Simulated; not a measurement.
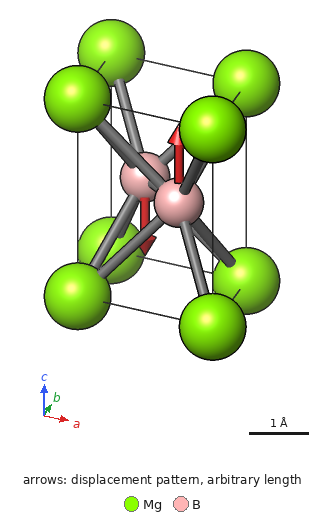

Lattice vibrations of crystalline MgB₂, space group P6/mmm (No. 191), at the zone centre. The optical levels lie at 331 (×2), 398, 580 (×2), 686 cm⁻¹. One mode is drawn. The red arrows give the relative displacements of the atoms. Style: ball-and-stick. Shown: the cell of the calculation, slightly off an axis.

Method: DFT PBE, scalar-relativistic, plane waves, PAW. Settings: plane-wave cutoff 420 eV; k-point mesh 18 × 18 × 12; occupations fermi dirac; smearing width 0.15 eV; no spin polarisation.

The frequencies depend somewhat on the k-mesh and the smearing.

To which level does it belong?

Answer. The level at 686 cm⁻¹. This is the B₁g mode, the highest optical level, silent by symmetry (neither infrared- nor Raman-active). The Mg atoms stay at rest; all motion is along c; atoms of one kind move against one another, with no net shift of their sublattice.

The PBE phonon run behind this needed 2.5 min of wall time on one thread of Intel Xeon at 2.5 GHz (Skylake/Cascade Lake), with a peak memory of 0.92 GiB. The host was shared with other jobs. The program was a development build.
